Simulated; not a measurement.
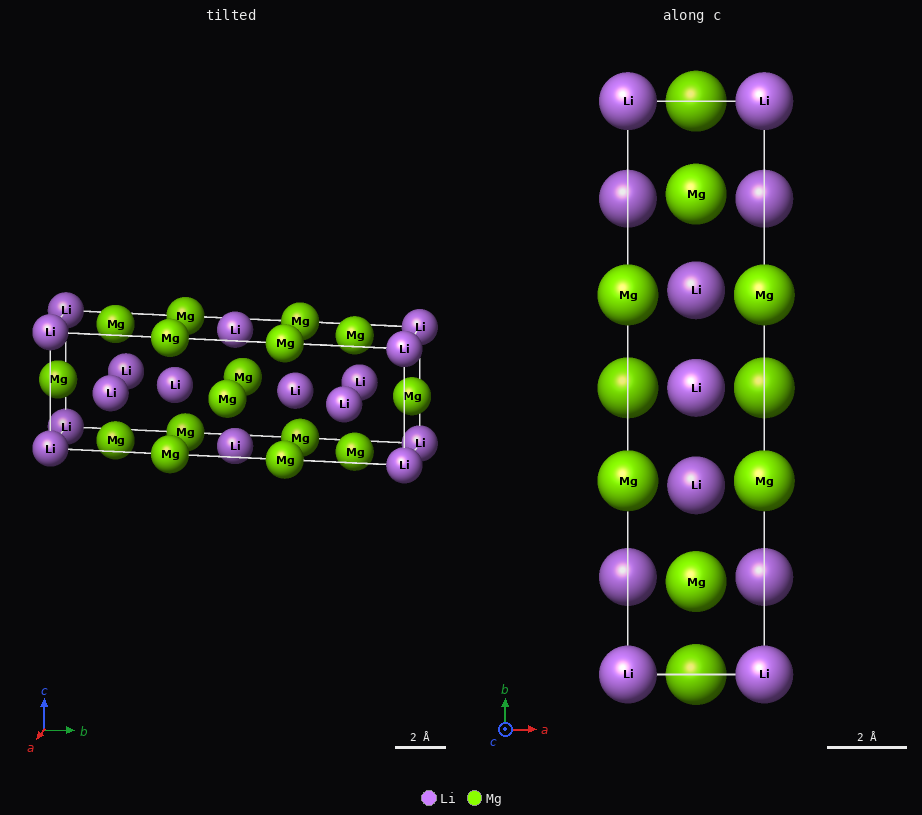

Crystal structure, spheres-only style, seen slightly off an axis and along the c axis. Thin lines show the conventional unit cell, with boundary atoms drawn in all their periodic places. Cell: a = 3.46 Å, b = 14.53 Å, c = 4.87 Å, α = 90.00°, β = 90.00°, γ = 90.00°.

It derives from a structure listed in the Materials Project. Earlier steps of the study may have refined or changed the cell and positions. The program was used for an electronic-structure calculation on it.

What is this?

Chemical formula LiMg. The space group is Cmmm (No. 65); the lattice is base-centred orthorhombic. One cell contains 6 Li, 6 Mg, 12 atoms in all.

Theory: DFT r2SCAN, scalar-relativistic, plane waves, PAW. Numerical settings: 500 eV cutoff, k-points about 0.16 Å⁻¹ apart, Gaussian smearing of 0.1 eV, no spin polarisation.

What does the calculation say: metal or gapped?

No gap: in this calculation bands cross the Fermi level.

List the Bader charges.

Li +0.83 e; Mg -0.89 to -0.72 e.

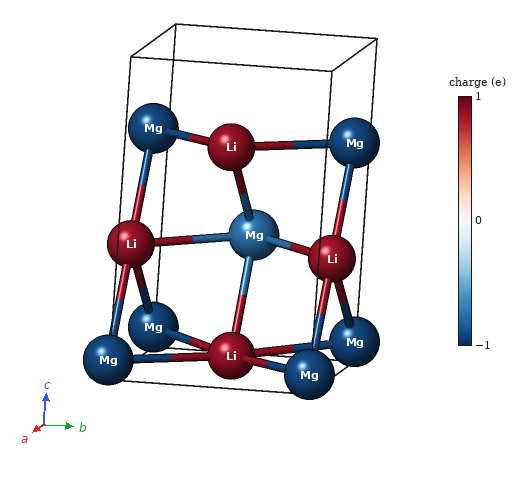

The atoms coloured by those charges. The run's cell of 6 atoms is drawn in a reduced setting, so axes and origin can differ from the first picture.

Is this an equilibrium geometry for the method given?

Yes. All forces vanish to within 0.01 eV/Å. The pressure is 0.0 GPa, close to zero.

Run time: the r2SCAN single point behind this (6 atoms in its input) took 5.1 min (wall time) on one thread of Arm Neoverse V2. The command was `dft run input.yaml --threads 1 --pin off --max-ram 2560MiB --backend cpu --events-out ev --progress --plain --runs-dir out`. The host was shared, and the program was a development build.
